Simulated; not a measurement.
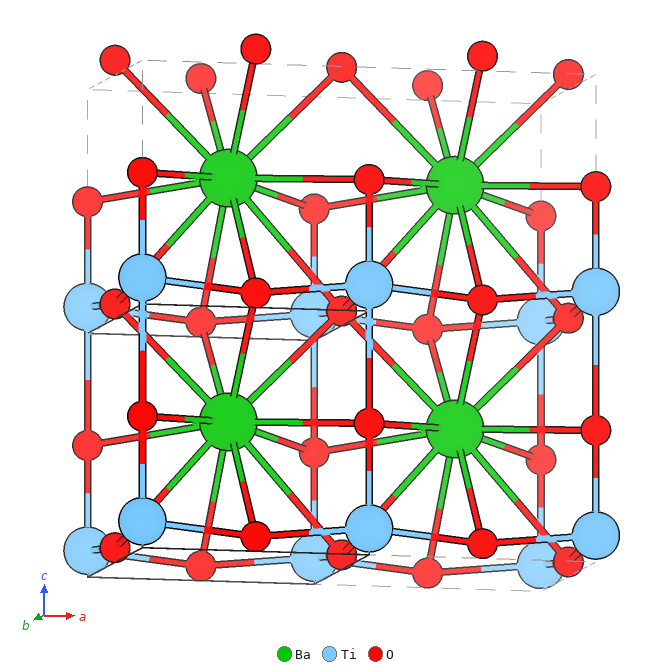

This ball-and-stick model is shown from a general direction. The picture spans 2×1×2 cells, one conventional unit cell being drawn with solid lines.

BaTiO3, space group P4mm (No. 99), a = 3.99 Å, b = 3.99 Å, c = 4.20 Å, α = 90.00°, β = 90.00°, γ = 90.00°.

All computed values are from DFT PBE, scalar-relativistic, plane waves, PAW. Settings: a cutoff energy of 420 eV, 8×8×8 k-mesh, Gaussian smearing of 0.02 eV, no spin polarisation.

How large a gap does the method give, if there is one?

A semiconductor at this level, with a gap of 1.84 eV on the k-mesh (the true edges may lie between mesh points, so the gap can be somewhat smaller).

The model was built from a structure listed in the Materials Project. The structure drawn was relaxed with DFT PBE, scalar-relativistic, plane waves, PAW.

Cost: a run of the PBE cell relaxation behind this (5 atoms in its input) needed 2.5 min of wall time on one thread of Intel Xeon Platinum 8259CL (Skylake/Cascade Lake), with a peak memory of 0.43 GiB. The host was shared, and the program was a development build.
